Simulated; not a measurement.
## Electronic structure of ZrO2 in real space

Input

```
crystal:
  lattice:
    - [3.5961, 0.0, 0.0]
    - [0.0, 3.5961, 0.0]
    - [0.0, 0.0, 5.177]
  atoms:
    - { symbol: Zr, position: [0.0, 0.0, 0.0] }
    - { symbol: Zr, position: [0.5, 0.5, 0.5] }
    - { symbol: O, position: [0.0, 0.5, 0.203] }
    - { symbol: O, position: [0.0, 0.5, 0.703] }
    - { symbol: O, position: [0.5, 0.0, 0.297] }
    - { symbol: O, position: [0.5, 0.0, 0.797] }
kpoints:
  mp_grid:
    grid: [6, 6, 4]
hamiltonian:
  xc: pbe
  dispersion: d4
scf:
  occupations:
    method: methfessel_paxton
    width: 0.01
relax:
  cell:
    fix: [shape]
output:
  write_density: true
  write_potential: true
  volumetric_format: npy
  elf: true
  eigenvalues: true
```

Command:

```sh
python vcrelax_zro2.py
```

Below, planes, directions and counts refer to the conventional cell (a = 3.61 Å, b = 3.61 Å, c = 5.20 Å, α = 90.00°, β = 90.00°, γ = 90.00°).

The fields are those of the run's last geometry, not of the input's.

Space group P4₂/nmc.

Level of theory: DFT PBE, plane waves, PAW.

Core electrons are frozen (PAW), and the valence fields are smoothed inside the atomic spheres.

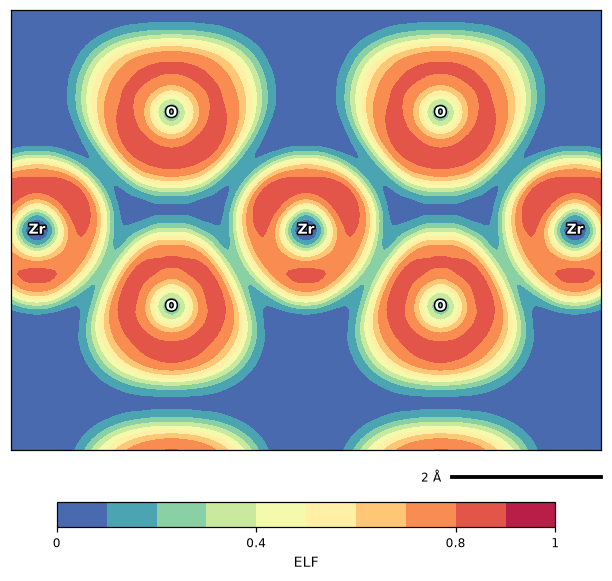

Figure 1. ELF on the (100) plane of the conventional cell.

Read the bonding off the picture.

Answer.
- Atoms in the plane: Zr and O.
- Zr–O (2.08 Å): the ELF peaks at about 0.85 in the valence shell of O, 0.6 Å from its nucleus, and drops to about 0.25 between the two atoms (no shared electron pair shows on this line).
- Zr–O (2.39 Å): the ELF is about 0.10 at the midpoint: no localised pair shows between them.
- The features right at Zr lie inside the PAW spheres, where the map follows smoothed inner orbitals and isn't to be read closely.

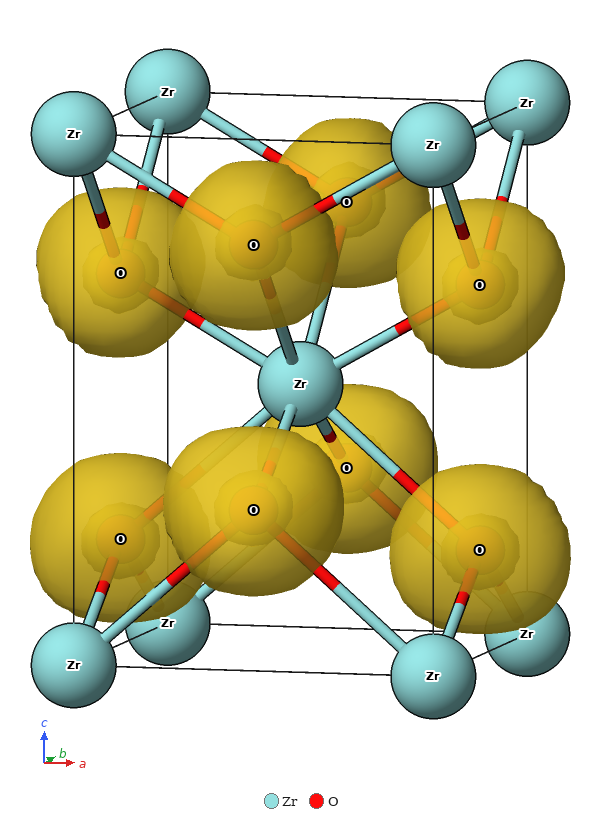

Figure 2. Isosurface of the electron localisation function at 0.7 (yellow), seen slightly off an axis. Only the valence region is drawn (cores and ρ < 0.01 e/Å³ removed). Sticks mark near contacts.

Identify the bonds, lone pairs and shells in this picture.

Answer. At this value the surface marks out four regions wrapped around O (the valence shell of each), counted in one cell of 6 atoms. Regions shared between cells count once.

Does the calculation give a band gap?

Answer. It is gapped, with a Kohn–Sham gap of 4.0 eV on the k-point mesh (the band edges may lie off the mesh, which would make the gap smaller).

Run time: the run behind this (6 atoms in its input) took 28 s of wall time on one thread of Arm Neoverse V2. The host was shared, and the program was a development build.
